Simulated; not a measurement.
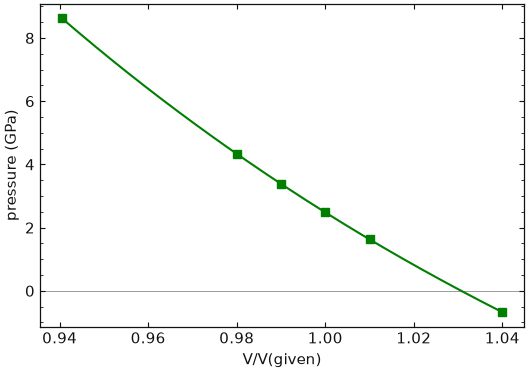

The figure shows the pressure against V/V(given).

Computed with an electronic-structure code: periodic Kohn-Sham DFT of a crystal at fixed atoms, scaled to the stated factor times the given cell; pressure positive in compression. Level: PBE.

For which of these solids was it computed?
A. GaP, F-43m (No. 216), 20.2 Å³/atom
B. Se, R-3 (No. 148), 27.5 Å³/atom
C. Sb, I4/mmm (No. 139), 22.5 Å³/atom

A, GaP: pressure from −0.676 GPa to 8.624 GPa. The others give: Se, pressure from −0.361 GPa to 5.300 GPa; Sb, pressure from 12.1 GPa to 25.3 GPa.

For Sb, limits of the calculation: field gradient without spin-orbit coupling on heavy atoms; no gap: field gradients move with the k mesh; no spin-orbit coupling on heavy atoms; the volumes run don't bracket the minimum of the energy, so any equilibrium value is extrapolated; the atomic fractions, and in a volume scan the shape, are frozen while scaling, which makes layered, chain and framework solids too stiff.

For Se, limits of the calculation: the atomic fractions, and in a volume scan the shape, are frozen while scaling, which makes layered, chain and framework solids too stiff.

Run times: 14 timed runs behind this needed 4.5 to 9 s of wall time each (median 5.6 s), on 1 to 2 threads of Intel Xeon 6975P-C (Granite Rapids) or Intel Xeon Platinum 8488C (Sapphire Rapids). The hosts were shared with other jobs. The program was a development build.
